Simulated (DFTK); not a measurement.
# PbS (Galena) (Fm-3m) in DFTK: equation of state

Aim: energy against volume of PbS (Galena) in PBEsol, for its equilibrium volume and stiffness.

Program: DFTK 0.8.2. These are calculated values, not measurements. Logs are shortened: lines on timing, memory, paths and dates and some standing lists are left out, and cuts for length are marked.

## (1) Starting point

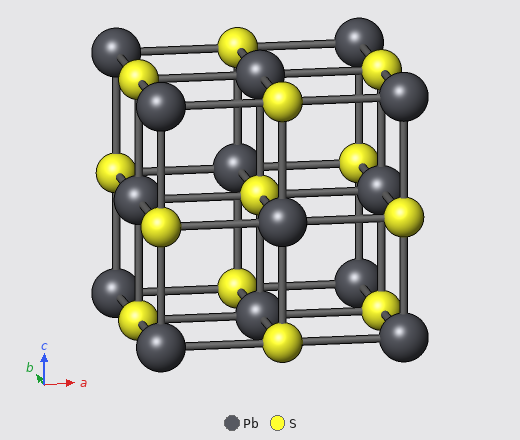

The structure, seen slightly off an axis (lead dark grey, sulfur yellow).

## (2) Equation of state, PBEsol

run.jl reads:

```julia
using DFTK
using PseudoPotentialData
using Unitful, UnitfulAtomic
using LinearAlgebra, Printf
include("save.jl")
disable_threading()

# lattice vectors are the columns
lattice = austrip(1u"Å") * [           0.0        2.96575        2.96575;
                  2.96575            0.0        2.96575;
                  2.96575        2.96575            0.0]
symbols   = [:Pb, :S]
positions = [[0.0, 0.0, 0.0],
             [0.5, 0.5, 0.5]]
pseudopotentials = PseudoFamily("dojo.nc.sr.pbesol.v0_4_1.standard.upf")
elements = Dict(s => ElementPsp(s, pseudopotentials) for s in unique(symbols))
atoms    = [elements[s] for s in symbols]

build_model(lattice, positions; symmetries=true) =
    model_DFT(lattice, atoms, positions;
              functionals=PBEsol(),
              temperature=austrip(0.05u"eV"),
              smearing=Smearing.FermiDirac(),
              symmetries)
Ecut  = 34.0  # hartree
kgrid = [8, 8, 8]
tol   = 1e-6
to_GPa = ustrip(uconvert(u"GPa", 1u"hartree/bohr^3"))

results["points"] = []
for scale in [0.94, 0.96, 0.98, 1.0, 1.02, 1.04, 1.06]
    println("\n=== scale = ", scale)
    model = build_model(cbrt(scale) * lattice, positions)
    basis = PlaneWaveBasis(model; Ecut, kgrid)
    t0 = time()
    scfres = self_consistent_field(basis;
                                   tol,
                                   nbandsalg=AdaptiveBands(model; n_bands_converge=15))
    seconds = time() - t0
    @printf "SCF: %d iterations, %.1f s\n" scfres.n_iter seconds
    forces = compute_forces_cart(scfres)
    stress = compute_stresses_cart(scfres)
    @printf "V = %.5f Å^3  F = %.8f Ha  max force = %.5f eV/Å  p = %.4f GPa\n" ustrip(auconvert(u"Å^3", model.unit_cell_volume)) scfres.energies.total ustrip(auconvert(u"eV/Å", maximum(norm, forces))) (-tr(stress) / 3 * to_GPa)
    push!(results["points"], save_scf!(scfres; forces, stress, d=Dict{String,Any}("seconds" => seconds, "n_matvec" => get(scfres, :n_matvec, 0))))
end

# third-order Birch-Murnaghan fit in x = V^(-2/3)
V = [0.94, 0.96, 0.98, 1.0, 1.02, 1.04, 1.06] * abs(det(lattice))
E = [p["total"] for p in results["points"]]
x = V .^ (-2 / 3)
c = [x .^ 0 x x .^ 2 x .^ 3] \ E
Δ = c[3]^2 - 3c[2] * c[4]
if Δ > 0
    x0 = (-c[3] + sqrt(Δ)) / 3c[4]
    B0 = 4 / 9 * x0^(7 / 2) * (2c[3] + 6c[4] * x0)
    @printf "V0 = %.4f Å^3  B0 = %.2f GPa\n" ustrip(auconvert(u"Å^3", x0^(-3 / 2))) B0 * to_GPa
end
```

Potentials or basis: dojo.nc.sr.pbesol.v0_4_1.standard.upf (PBEsol).

The run is started by

```sh
$ julia --threads=1 run.jl  # save.jl only writes the numbers to a file and isn't shown; printed stress counts tension as positive; times include loading and compiling
```

What it wrote:

```text
=== scale = 0.94
n     Energy            log10(ΔE)   log10(Δρ)   Diag   Δtime
---   ---------------   ---------   ---------   ----   ------
  1   -81.29882088737                   -1.02    5.3    16.1s
  2   -81.32346812303       -1.61       -1.64    1.7    8.90s
  3   -81.32507502004       -2.79       -2.12    3.0    9.23s
  4   -81.32509273974       -4.75       -2.87    1.6    8.72s
  5   -81.32509553061       -5.55       -3.25    2.8    13.8s
  6   -81.32509579388       -6.58       -4.00    1.4    7.06s
  7   -81.32509581426       -7.69       -4.71    2.8    10.1s
  8   -81.32509581446       -9.70       -5.33    2.4    7.22s
  9   -81.32509581448      -10.77       -6.32    2.6    10.9s
SCF: 9 iterations, 93.6 s
V = 49.04124 Å^3  F = -81.32509581 Ha  max force = 0.00000 eV/Å  p = 3.1149 GPa

=== scale = 0.96
n     Energy            log10(ΔE)   log10(Δρ)   Diag   Δtime
---   ---------------   ---------   ---------   ----   ------
  1   -81.29807173954                   -1.02    5.2    12.1s
[... 45 further cycles ...]
 10   -81.32496336430      -12.10       -6.65    2.4    11.0s
SCF: 10 iterations, 94.3 s
V = 54.25840 Å^3  F = -81.32496336 Ha  max force = 0.00000 eV/Å  p = -2.8410 GPa

=== scale = 1.06
n     Energy            log10(ΔE)   log10(Δρ)   Diag   Δtime
---   ---------------   ---------   ---------   ----   ------
  1   -81.28900070122                   -0.99    5.2    19.6s
  2   -81.32184067430       -1.48       -1.58    1.9    9.86s
  3   -81.32414692528       -2.64       -2.08    3.1    12.8s
  4   -81.32417596567       -4.54       -2.84    1.7    8.95s
  5   -81.32417804243       -5.68       -3.26    2.7    9.16s
  6   -81.32417837714       -6.48       -3.92    1.6    6.66s
  7   -81.32417839231       -7.82       -4.66    2.9    9.91s
  8   -81.32417839273       -9.38       -5.28    2.8    11.6s
  9   -81.32417839275      -10.58       -6.31    2.7    11.4s
SCF: 9 iterations, 100.9 s
V = 55.30183 Å^3  F = -81.32417839 Ha  max force = 0.00000 eV/Å  p = -3.7040 GPa
V0 = 51.4434 Å^3  B0 = 59.34 GPa
```

It took 21 min on 1 thread of Intel Xeon Platinum 8375C at 2.90GHz (Ice Lake), shared host; peak memory 1.8 GiB.

Results:

* Equilibrium volume: 25.72 Å³/atom
* Bulk modulus: 59 GPa
* Pressure derivative of the bulk modulus: 4.0

Energy against volume, from the lowest point:
```
volume (Å³/atom)  energy (meV/atom)
          24.521              11.07
          25.042               3.30
          25.564               0.00
          26.086               0.75
          26.607               5.16
          27.129              12.87
          27.651              23.55
```

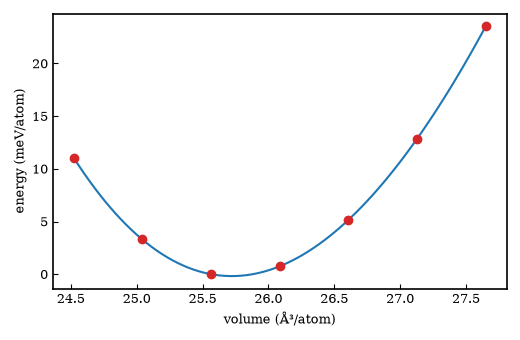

Energy against volume with the fitted curve.

The run has no spin-orbit coupling, so splittings on Pb are missing. Zero-point motion and thermal expansion aren't in these numbers.

## (3) Single point, PBEsol, 24.52 Å³/atom (volume scaled by 0.94)

run.jl is that of step 2.

Potentials or basis: dojo.nc.sr.pbesol.v0_4_1.standard.upf (PBEsol).

The run is started by

```sh
$ julia --threads=1 run.jl  # one pass of the loop, scale = 0.94; save.jl only writes the numbers to a file and isn't shown; printed stress counts tension as positive; times include loading and compiling
```

Run time: 94 s. Hardware: 1 thread of Intel Xeon Platinum 8375C at 2.90GHz (Ice Lake), shared host.

Results (log left out):

- Free energy: -2212.9686 eV
- Pressure: 3.1 GPa
- Band gap on the k mesh: 0.01 eV, direct

Caveat: spin-orbit coupling is left out, which moves the levels of the heavy elements.

## (4) Single point, PBEsol, 25.04 Å³/atom (volume scaled by 0.96)

run.jl is that of step 3.

The run is started by

```sh
$ julia --threads=1 run.jl  # one pass of the loop, scale = 0.96; save.jl only writes the numbers to a file and isn't shown; printed stress counts tension as positive; times include loading and compiling
```

Run time: 66 s. Hardware: 1 thread of Intel Xeon Platinum 8375C at 2.90GHz (Ice Lake), shared host.

Results (log left out):

- Free energy: -2212.9841 eV
- Pressure: 1.7 GPa
- Band gap on the k mesh: 0.10 eV, direct

Caveat: spin-orbit coupling is left out, which moves the levels of the heavy elements.

## (5) Single point, PBEsol, 25.56 Å³/atom (volume scaled by 0.98)

run.jl is that of step 4.

The run is started by

```sh
$ julia --threads=1 run.jl  # one pass of the loop, scale = 0.98; save.jl only writes the numbers to a file and isn't shown; printed stress counts tension as positive; times include loading and compiling
```

Wall time 87 s (1 thread of Intel Xeon Platinum 8375C at 2.90GHz (Ice Lake), shared host).

Results (log left out):

| Quantity | Value |
| --- | --- |
| Free energy | -2212.9907 eV |
| Pressure | 0.4 GPa |
| Band gap on the k mesh | 0.18 eV, direct |

Caveat: spin-orbit coupling is left out, which moves the levels of the heavy elements.

## (6) Single point, PBEsol, 26.09 Å³/atom

run.jl is that of step 5.

Potentials or basis: dojo.nc.sr.pbesol.v0_4_1.standard.upf (PBEsol).

The run is started by

```sh
$ julia --threads=1 run.jl  # one pass of the loop, scale = 1.0; save.jl only writes the numbers to a file and isn't shown; printed stress counts tension as positive; times include loading and compiling
```

Wall time 70 s (1 thread of Intel Xeon Platinum 8375C at 2.90GHz (Ice Lake), shared host).

Results:

```yaml
Free_energy: -2212.9892 eV
Pressure: -0.8 GPa
Band_gap_on_the_k_mesh: 0.26 eV, direct
```

Caveat: spin-orbit coupling is left out, which moves the levels of the heavy elements.

## (7) Single point, PBEsol, 26.61 Å³/atom (volume scaled by 1.02)

run.jl is that of step 6.

The run is started by

```sh
$ julia --threads=1 run.jl  # one pass of the loop, scale = 1.02; save.jl only writes the numbers to a file and isn't shown; printed stress counts tension as positive; times include loading and compiling
```

It took 88 s on 1 thread of Intel Xeon Platinum 8375C at 2.90GHz (Ice Lake), shared host.

It converged, with:

```
Free energy            : -2212.9804 eV
Pressure               : -1.9 GPa
Band gap on the k mesh : 0.33 eV, direct
```

Caveat: spin-orbit coupling is left out, which moves the levels of the heavy elements.

## (8) Single point, PBEsol, 27.13 Å³/atom (volume scaled by 1.04)

run.jl is that of step 7.

The run is started by

```sh
$ julia --threads=1 run.jl  # one pass of the loop, scale = 1.04; save.jl only writes the numbers to a file and isn't shown; printed stress counts tension as positive; times include loading and compiling
```

It took 94 s on 1 thread of Intel Xeon Platinum 8375C at 2.90GHz (Ice Lake), shared host.

Results (log left out):

- Free energy: -2212.9650 eV
- Pressure: -2.8 GPa
- Band gap on the k mesh: 0.40 eV, direct

Caveat: spin-orbit coupling is left out, which moves the levels of the heavy elements.

## (9) Single point, PBEsol, 27.65 Å³/atom (volume scaled by 1.06)

run.jl is that of step 8.

Potentials or basis: dojo.nc.sr.pbesol.v0_4_1.standard.upf (PBEsol).

The run is started by

```sh
$ julia --threads=1 run.jl  # one pass of the loop, scale = 1.06; save.jl only writes the numbers to a file and isn't shown; printed stress counts tension as positive; times include loading and compiling
```

It took 1.7 min on 1 thread of Intel Xeon Platinum 8375C at 2.90GHz (Ice Lake), shared host.

It converged, with:

- Free energy: -2212.9436 eV
- Pressure: -3.7 GPa
- Band gap on the k mesh: 0.46 eV, direct

Caveat: spin-orbit coupling is left out, which moves the levels of the heavy elements.
